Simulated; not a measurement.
# FeSe$_{2}$: what the fields show

The calculation's input:

```
crystal:
  lattice:
    - [4.8002, 0.0, 0.0]
    - [0.0, 5.7823, 0.0]
    - [0.0, 0.0, 3.5834]
  atoms:
    - { symbol: Fe, position: [0.0, 0.0, 0.0], spin: 4.0 }
    - { symbol: Fe, position: [0.5, 0.5, 0.5], spin: -4.0 }
    - { symbol: Se, position: [0.2127, 0.3701, 0.0] }
    - { symbol: Se, position: [0.7873, 0.6299, 0.0] }
    - { symbol: Se, position: [0.7127, 0.1299, 0.5] }
    - { symbol: Se, position: [0.2873, 0.8701, 0.5] }
magnetization:
  spin_polarized: true
hamiltonian:
  xc: pbe
  pseudopotentials: { kind: paw }
  hubbard: { sites: [{ species: Fe, l: d, u_eff: 2.4 }] }
basis:
  ecutwfc: 420
kpoints:
  mp_grid: { grid: [5, 4, 6] }
scf:
  occupations: { method: gaussian, width: 0.05 }
  lower_state_search: "off"
output:
  forces: true
  stress: true
  write_density: true
  write_potential: true
  elf: true
  volumetric_format: npy
```

Command:

```sh
dft run input.yaml --threads 2 --pin off --max-ram 5120MiB --backend cpu --events-out ev --progress --plain --runs-dir out
```

Below, planes, directions and counts refer to the cell of the magnetic structure (a = 4.80 Å, b = 3.58 Å, c = 5.78 Å, α = 90.00°, β = 90.00°, γ = 90.00°).

Space group Pnnm; not relaxed (largest force 0.7 eV/Å); computed pressure about 13 GPa in this cell; Hubbard U of 2.4 eV on Fe d only; spin-polarised.

Theory: DFT, PBE+U, PAW, plane waves, scalar-relativistic.

In a PAW calculation such maps are meaningful between the atoms, not at the nuclei.

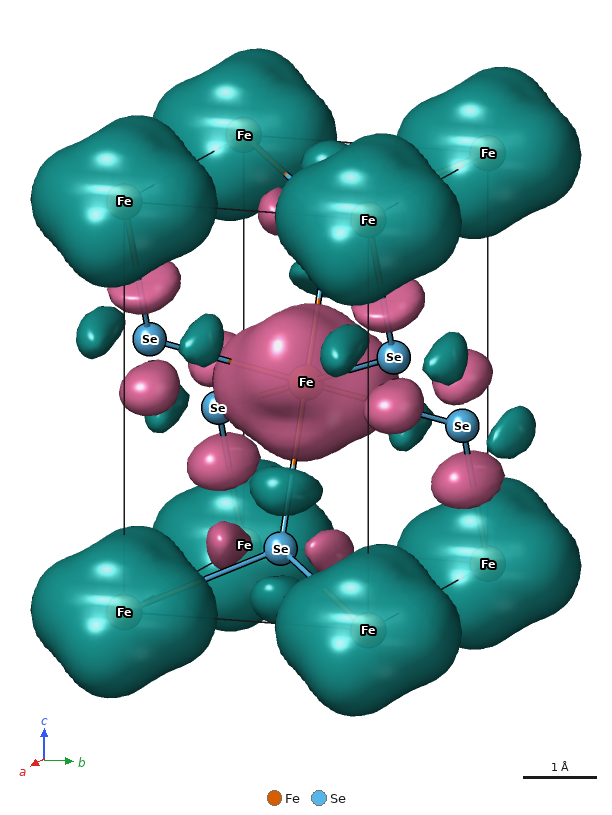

Figure 1. Isosurfaces of the spin density at +0.02 (teal) and −0.02 e/Å³ (pink), seen slightly off an axis. Sticks mark near contacts.

Q: Which atoms carry the moments, and with what signs?

A: The spin density sits on Fe: +2.0 μB and −2.0 μB in one cell of 6 atoms: antiferromagnetic in this solution, which needn't be the ground state, with nearest magnetic neighbours parallel and the sign changing further off. The cell of the calculation (6 atoms) carries 0.0 μB of net spin moment.

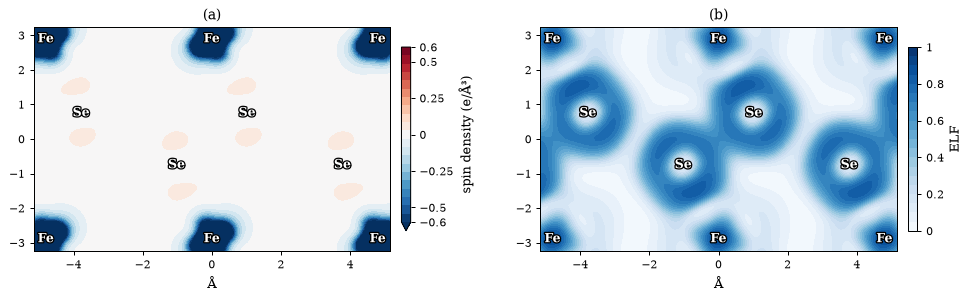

Figure 2. (a) spin density (up minus down); (b) electron localisation function on the (010) plane of the cell of the magnetic structure.

Q: What does the map show?

A: The section cuts through Fe and Se sites. Fe–Se (2.37 Å): the ELF is about 0.50 at the midpoint. Se–Se (2.54 Å): the ELF peaks at about 0.75 between the atoms. The features right at Fe lie inside the PAW spheres, where the map follows smoothed inner orbitals and isn't to be read closely.

Q: Metal or insulator at this level of theory?

A: It has no gap at the Fermi level in this calculation; for some compounds with open d or f shells that is a failure of the functional, or of the magnetic order tried, and not a property.

Time and hardware: a run of the calculation behind this (6 atoms in its input) took 41 s on 2 threads of Arm Neoverse V2, with a peak memory of 0.77 GiB. The host was shared, so the time is rough. The program was a development build.
